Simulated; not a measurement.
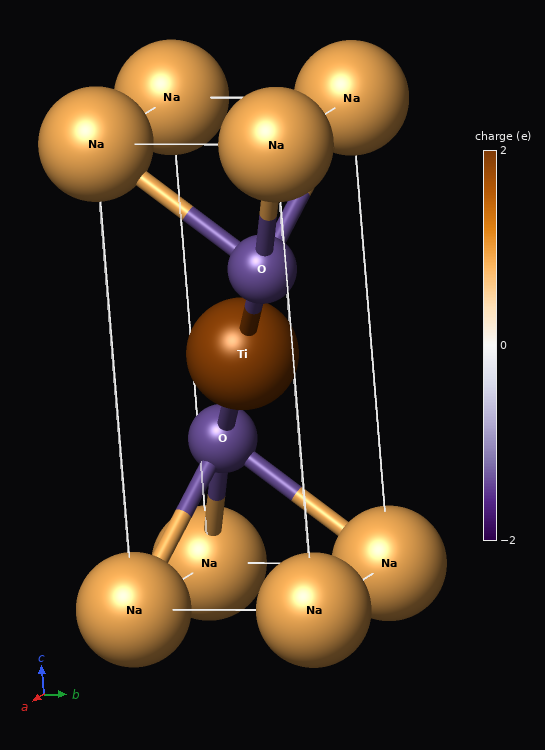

The figure gives a ball-and-stick picture of the atoms, viewed slightly off an axis. Atoms at the boundary of the cell (the run's own, in a reduced setting) (the box) are drawn once for each face, edge or corner they touch. The atoms of this NaTiO₂ cell are coloured by their Bader charge.

The calculation used DFT PBE, scalar-relativistic, plane waves, PAW, with plane waves up to 420 eV, k-points about 0.14 Å⁻¹ apart, Gaussian smearing of 0.1 eV, no spin polarisation.

> Which element is the most positive, and which the most negative?

Most positive: Ti; most negative: O. Charges: about Na +0.8 e; Ti +1.9 e; O -1.4 e.

The structure was taken from a structure listed in the Materials Project. Earlier steps of the study, as a rule a relaxation of our own, may have changed the cell and positions, so they can lie some per cent off the listed ones. It was run through an electronic-structure code as a DFT input.

Cost: the run behind this (4 atoms in its input, 2 SCF iterations) took 2.5 min of wall time on one thread of Arm Neoverse N1, with a peak memory of 0.96 GiB. The host was shared with other jobs. The program was a development build.
